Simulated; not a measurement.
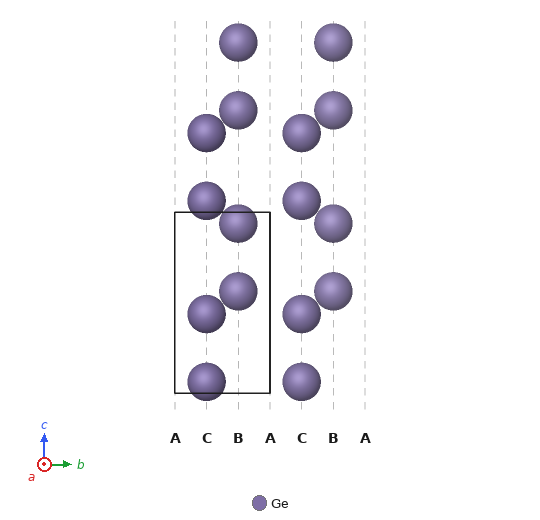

The picture looks along a close-packed row of the hexagonal mesh; c points upwards. The dashed lines mark the three columns A (0, 0), B (1/3, 2/3) and C (2/3, 1/3). The sequence starts with the first layer at or above the cell's origin.

System Ge; source of the atomic positions: the geometry relaxed with DFT PBE, scalar-relativistic, plane waves, PAW.

**List the layers of one repeat.**

Ge(C) – Ge(C) – Ge(B) – Ge(B) (four layers in 6.69 Å).

Heights of the layers:

| layer | atoms (column) | height (Å) | to next (Å) |
| --- | --- | --- | --- |
| 1 | Ge(C) | 0.42 | 2.51 |
| 2 | Ge(C) | 2.93 | 0.84 |
| 3 | Ge(B) | 3.77 | 2.51 |
| 4 | Ge(B) | 6.27 | 0.84 |

Time and hardware: a run of the PBE cell relaxation behind this (4 atoms in its input) needed 22 s of wall time on one thread of Arm Neoverse V2. The host was shared, and the program was a development build.
